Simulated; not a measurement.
A structure file:

```xyz
12
Lattice="3.5476 0.0000 0.0000 0.0000 3.5792 0.0000 0.0000 0.0000 16.5607" Properties=species:S:1:pos:R:3 pbc="T T T"
Ti    0.0000    0.0000    7.7746
Ti    1.7738    0.0000    0.9943
Ti    0.0000    1.7896   10.5730
Ti    1.7738    1.7896    3.7927
Si    0.0000    0.0000    3.1955
Si    1.7738    0.0000    9.9759
Si    0.0000    1.7896    1.5914
Si    1.7738    1.7896    8.3717
Si    0.0000    0.0000   12.5616
Si    1.7738    0.0000    5.7813
Si    0.0000    1.7896    5.7860
Si    1.7738    1.7896   12.5663
```

**Say what kind of structure these coordinates give.**

The structure is one of TiSi2. The atoms follow space group Pmm2 (No. 25); the Bravais lattice is primitive orthorhombic. Cell content: 4 Ti, 8 Si, that is 4 formula units. Coordination numbers (contacts within bonding distance): Ti 6 to 10 (mean 9.0) and Si 6 to 8 (mean 7.5). Some metal-metal contacts may not be counted.

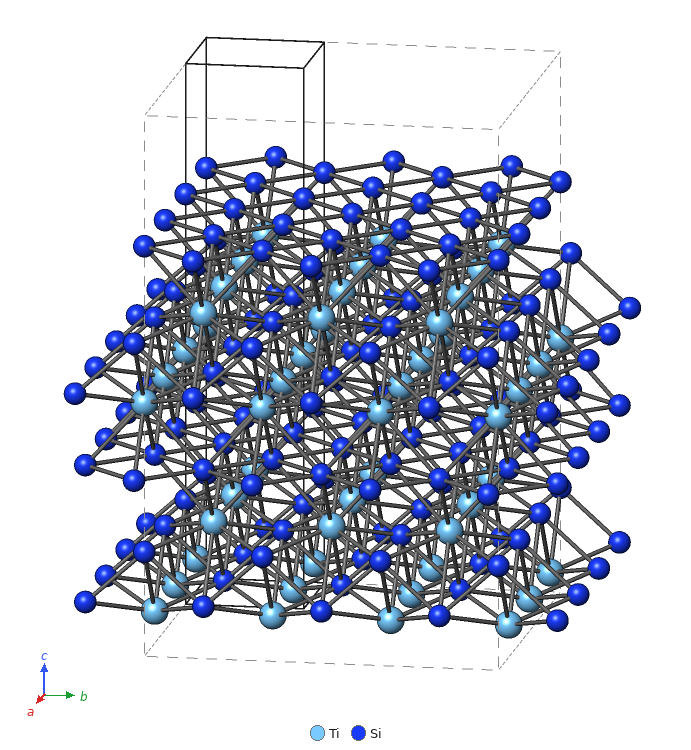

Ball-and-stick drawing of the structure, looking slightly off an axis. 3×3×1 cells are drawn; the solid outline is the conventional unit cell. Some atoms of the next cells are drawn as well.

Starting structure: a structure listed in the Materials Project. The crystal was then opened or pressed together across a cut. It went into a calculation with the program.

At this level of theory the cell isn't at rest (forces up to 1.0 eV/Å), so its distances can differ from those at equilibrium, the more so the softer the solid.

Cost: the PBE single point behind this (12 atoms in its input) took 2.9 min (wall time) on 2 threads of Intel Xeon at 2.5 GHz (Skylake/Cascade Lake), with a peak memory of 1.3 GiB. The command was `dft run input.yaml --threads 2 --pin off --max-ram 5120MiB --backend cpu --events-out ev --progress --plain --runs-dir out`. The host was shared with other jobs. The program was a development build.
